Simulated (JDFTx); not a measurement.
## A series of single points on Cd

System: Cd (1 atom in the cell).
Method: Kohn-Sham DFT of a periodic cell, PBE, PseudoDojo-SR-PBE-0.5-standard, no spin polarisation (JDFTx 1.7.0 (patched build)).

The 7 runs differ only in the geometry, by an even scaling of the cell at fixed fractional positions. The structure derives from a Materials Project entry.

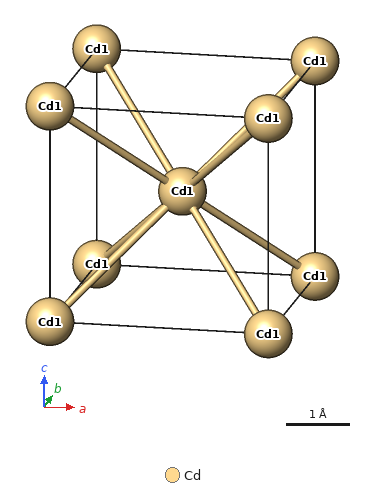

Figure 1. The structure of run 4 (ball-and-stick view of the cell 2 times as large as that of the calculation, set on its symmetry axes, seen slightly off an axis; atoms are numbered from 1 in the order of the input).

### Input of run 4
```
lattice \
   -3.3718798981     3.3718798981     3.3718798981 \
    3.3718798981    -3.3718798981     3.3718798981 \
    3.3718798981     3.3718798981    -3.3718798981
coords-type Lattice
ion Cd     0.0000000000     0.0000000000     0.0000000000 1

ion-species pseudo/Cd.upf
elec-cutoff 51
elec-ex-corr gga-PBE
kpoint-folding 10 10 10
elec-smearing Fermi 0.0018374661
elec-n-bands 16
electronic-SCF nIterations 100 energyDiffThreshold 1e-09
electronic-minimize nIterations 30 energyDiffThreshold 1e-7
forces-output-coords Cartesian

dump-name run.$VAR
dump End Ecomponents EigStats BandEigs Kpoints Forces Stress
```

Command:
```bash
jdftx -c 1 -i Cd.in -o Cd.out
```

Lattice vectors (Å) and fractional positions of run 4:
```
  -1.784322    1.784322    1.784322
   1.784322   -1.784322    1.784322
   1.784322    1.784322   -1.784322
Cd  0.000000  0.000000  0.000000
```

Run 6 differs from it as follows:
```diff
-   -3.3718798981     3.3718798981     3.3718798981 \
-    3.3718798981    -3.3718798981     3.3718798981 \
-    3.3718798981     3.3718798981    -3.3718798981
+   -3.4162518273     3.4162518273     3.4162518273 \
+    3.4162518273    -3.4162518273     3.4162518273 \
+    3.4162518273     3.4162518273    -3.4162518273
```

### Results, with one run withheld

```csv
run,volume per atom (Å³),"free energy per atom, from the lowest run given (meV)",pressure (GPa)
1,21.360,25.43,4.24
2,21.815,14.87,3.06
3,22.269,7.42,2.05
4,22.724,2.60,1.21
5,23.178,0.00,0.48
6,23.633,?,?
7,24.087,0.68,−0.83
```

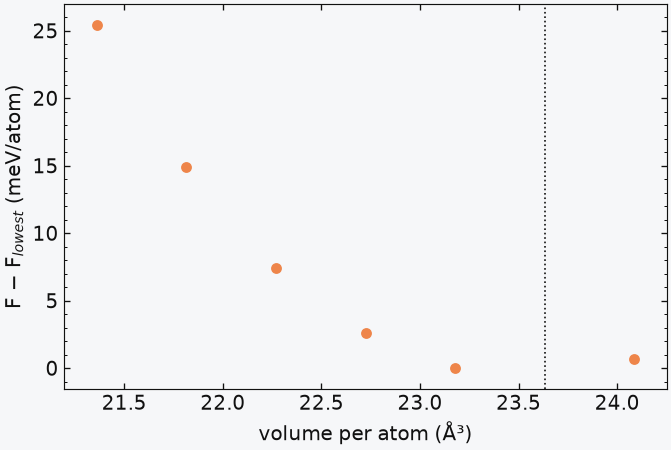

Figure 2. Free energy per atom of the runs given; the dotted line marks run 6.

What should run 6 give?

A cubic polynomial in V^(−2/3) (the Birch–Murnaghan form), fitted to the 6 runs given, misses them by at most 0.03 meV per atom. With x = V^(−2/3) − 0.12531 Å⁻², it reads F = 4.1968 + 2716.8 x + 4.0056e+05 x² + 3.4695e+06 x³ (meV per atom). At run 6 it gives −0.52 meV per atom, and the run itself gives −0.58. The slope of the fit gives a pressure −dF/dV of −0.13 GPa there, and the run prints −0.21 GPa. The two needn't agree exactly: the fit is approximate, and the printed stress is taken on a finite basis. The fit has its minimum at 23.538 Å³ per atom, where V d²F/dV² gives 32.6 GPa: the bulk modulus at this level, since symmetry fixes the shape and the positions.

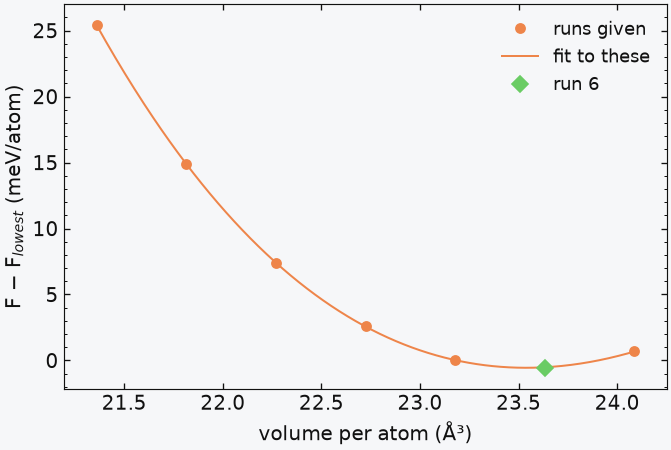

Figure 3. The fit and the withheld run.

### Some lines of the output (run 6)
```
[...]
unit cell volume = 159.481
     Etot =     -167.9698207897804707
        F =     -167.9700205127000174
	HOMO-LUMO gap: +0.004085
	Optical gap  : +0.005782 at state 30 ( [ +0.100000 -0.400000 -0.400000 ] spin 0 )
```

Cost: 7 timed runs behind this (PBE equation of state) took 56 to 62 s of wall time each (median 60 s), on one thread of Arm Neoverse V2. The hosts were shared with other jobs.
